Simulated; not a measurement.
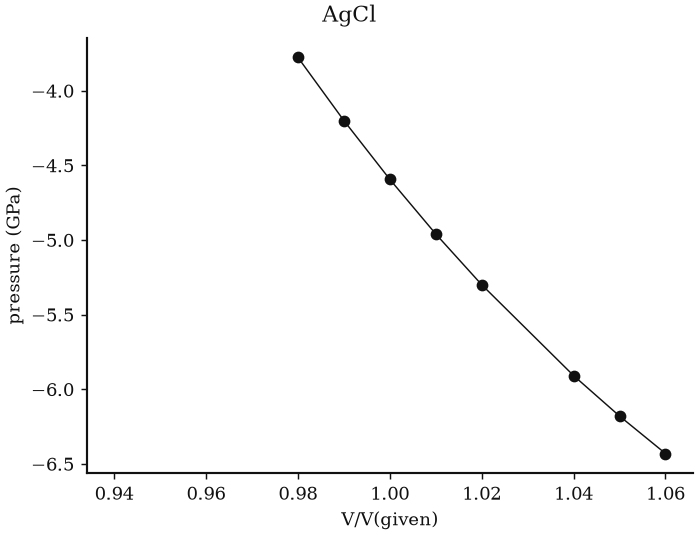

The picture above shows the pressure against V/V(given) for AgCl, space group Pm-3m (No. 221).

Cell as given: a = 3.434 Å, b = 3.434 Å, c = 3.434 Å, α = 90.00°, β = 90.00°, γ = 90.00°; 2 atoms.

Computed with an electronic-structure code: periodic Kohn-Sham DFT of a crystal at fixed atoms, scaled to the stated factor times the given cell; pressure positive in compression. Level: PBEsol.

| setting | value |
| --- | --- |
| method | all-electron PAW |
| relativity | scalar |
| k mesh | 9×9×9 |
| occupations | Fermi–Dirac |
| smearing width | 0.01 eV |
| nucleus | Gaussian |

V(given) is 20.25 Å³/atom.

The points at V/V(given) 0.94, 0.95 and 0.96 are left out of the plot. What values does the calculation give there?

| V/V(given) | pressure (GPa) |
| --- | --- |
| 0.94 | −1.743 |
| 0.95 | −2.307 |
| 0.96 | −2.832 |

Keep in mind: the volumes run don't bracket the minimum of the energy, so any equilibrium value is extrapolated.

Time and hardware: 11 timed runs behind this (inputs of 2 atoms) needed 3.5 to 8.3 s of wall time each (median 4 s), on one thread of Arm Neoverse V2. The hosts were shared with other jobs. The program was a development build.
